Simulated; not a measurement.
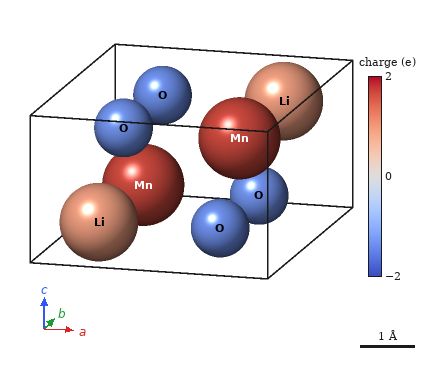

View slightly off an axis, drawn as a spheres-only model. The parallelepiped is the simulation cell. The atoms of this LiMnO2 cell are coloured by their Bader charge.

Run with DFT, PAW plane waves, PBE, spin-orbit and these settings: a 420 eV plane-wave basis, a 4×3×6 mesh of k-points, Fermi-Dirac smearing of 0.1 eV, spinor wavefunctions. The state is antiferromagnetic.

Give the charges by element.

Most positive: Mn; most negative: O. Charges: about Li +0.9 e; Mn +1.6 e; O -1.3 e.

The structure is a structure as deposited in the Crystallography Open Database, scaled to 101.9 % of the listed volume; no relaxation was done. A calculation with the program used it as input.

Cost: the run behind this (8 atoms in its input) needed 31 s on 4 threads (processor not recorded). The program was a development build.
